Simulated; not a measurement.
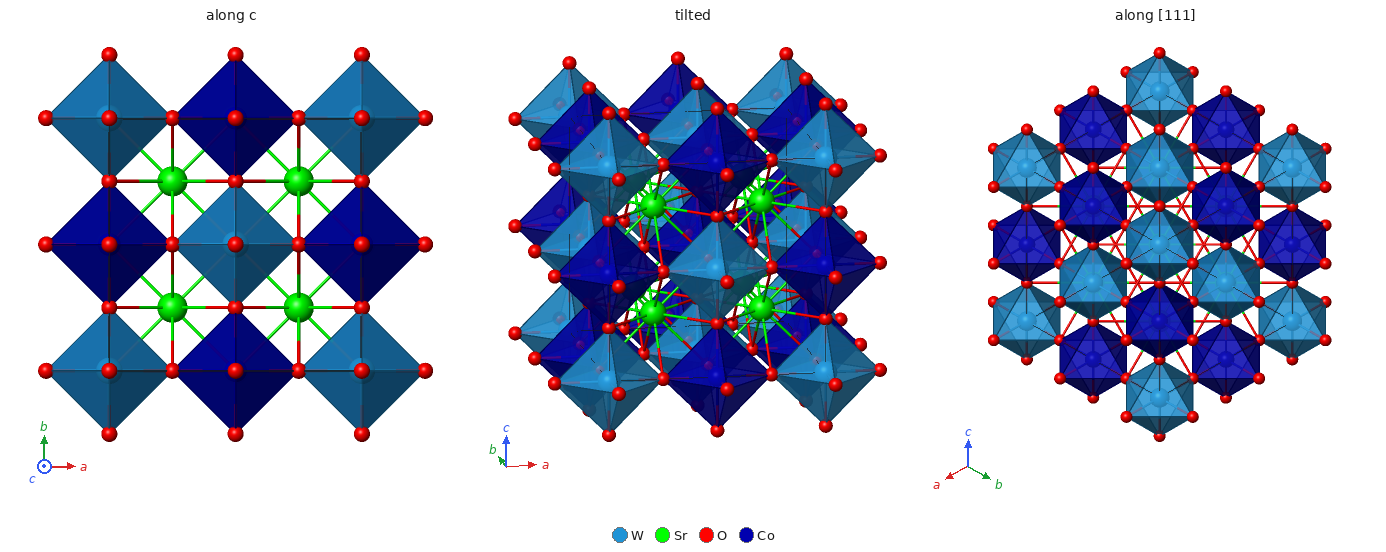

Polyhedral drawing of the structure, looking along the c axis, slightly off an axis and along [111]. The parallelepiped is the conventional unit cell. Some atoms of the next cells are drawn as well.

The composition is Sr2CoWO6.

**Which known structure type is this?**

Double perovskite (elpasolite, K₂NaAlF₆ type).

**What does the coordination shell of Sr look like?**

Twelve O in a cuboctahedral arrangement.

**What is W bonded to?**

Each W has six O in an octahedral arrangement.

**What kind of network do the bonds form?**

The bonds build a three-dimensional framework.

**What polyhedra appear, and what do they share?**

The polyhedra are CoO6 octahedra and WO6 octahedra; they share corners.

The structure is a structure as deposited in the Crystallography Open Database, scaled to 100.3 % of the listed volume; no relaxation was done. A calculation with the program used it as input.

At this level of theory the cell isn't at rest (stretched, at -5 GPa and force components up to 1.2 eV/Å), so its distances can differ from those at equilibrium, the more so the softer the solid.

Timing: the run behind this (10 atoms in its input) needed 80 s (wall time) on one thread (processor not recorded). The program was a development build.
